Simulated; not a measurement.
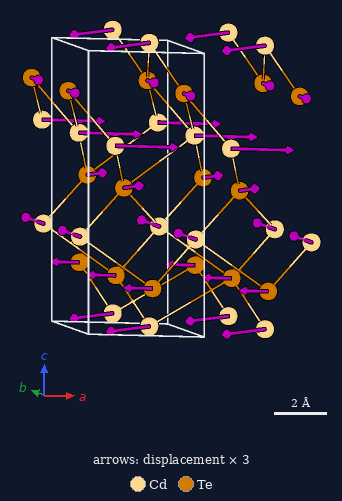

A relaxation of a crystal of CdTe (a generated structure, set up in P3_221) (coarse preliminary run). The starting structure is drawn; purple arrows show the displacements (the part carried along by the change of the cell is left out), 3 times their true length.

Style: ball-and-stick. Shown: the cell of the calculation, repeated 2 × 2 × 1 with one cell outlined, slightly off an axis.

Case: Hg → Cd, O → Te on all its sites, cell and atoms relaxed.

The calculation used DFT PBE+D3(BJ), scalar-relativistic, plane waves, PAW.

Input
```yaml
crystal:
  lattice:
    - [4.6259514142, 0.0, 0.0]
    - [-2.3129757071, 4.0061914413, 0.0]
    - [0.0, 0.0, 11.165524716]
  atoms:
    - { symbol: Cd, position: [0.7686386684, 0.7686386684, 0.0] }
    - { symbol: Cd, position: [0.2313613316, 0.0, 0.6666666667] }
    - { symbol: Cd, position: [0.0, 0.2313613316, 0.3333333333] }
    - { symbol: Te, position: [0.4465535631, 0.4465535631, 0.5] }
    - { symbol: Te, position: [0.5534464369, 0.0, 0.1666666667] }
    - { symbol: Te, position: [0.0, 0.5534464369, 0.8333333333] }
basis:
  ecutwfc: 420
kpoints:
  mp_grid: { grid: [6, 6, 2] }
hamiltonian:
  xc: pbe
  dispersion: d3bj
scf:
  occupations: { method: gaussian, width: 0.1 }
output:
  forces: true
  stress: true
  eigenvalues: true
relax:
  adjacent_minimum: "off"
  f_tol: 0.05
  max_steps: 60
  cell: { stress_tol: 0.5 }
```

Launched with:
```bash
dft run input.yaml --threads 1 --pin off --max-ram 2560MiB --backend cpu --events-out ev --progress --plain --runs-dir out
```

### Which element moves most?

Cadmium: up to 0.87 Å, against 0.42 Å for tellurium.

### What happened in the run?

After 7 accepted moves (9 points after the start) the energy has fallen by 1.445 eV per cell of the calculation. The largest force component goes from 1.4 to 0.0013 eV/Å. The pressure goes from 2.26 to 0.01 GPa. The line search rejected the trial step at point 7 of the run, counted from 0. The SCF was repeated once at an unchanged geometry on a basis and grid sized afresh for the cell, which shifted the energy by 5.8 meV per cell of the calculation at most. The largest moves relative to the cell, 0.87 Å, are those of Cd1, Cd2 and Cd3. Cd2 goes along +a. By element the largest moves are Cd 0.87 Å, Te 0.42 Å. The volume changes by −12.6 %, with a = b 4.626 → 4.484 Å (−3.1 %), c 11.166 → 10.385 Å (−7.0 %). Some distances before and after: Cd1–Te5 3.682 → 2.929 Å, Cd1–Te5 (another image) 2.582 → 2.806 Å, Cd1–Te5 (another image) 3.729 → 3.849 Å. New near contacts form: Cd1–Te5 (3.68 → 2.93 Å), Cd1–Te6 (3.68 → 2.93 Å), Cd2–Te4 (3.68 → 2.93 Å), Cd2–Te6 (3.68 → 2.93 Å). Bond angles that change, for instance: Te5–Cd1–Te6 178.3° → 151.3°, Cd1–Te5–Cd3 107.3° → 116.9°. The space group stays P3_221 (No. 154). Cost: 3.1 min on 1 thread of Arm Neoverse V1, with other jobs on the host, peak memory 0.48 GiB.
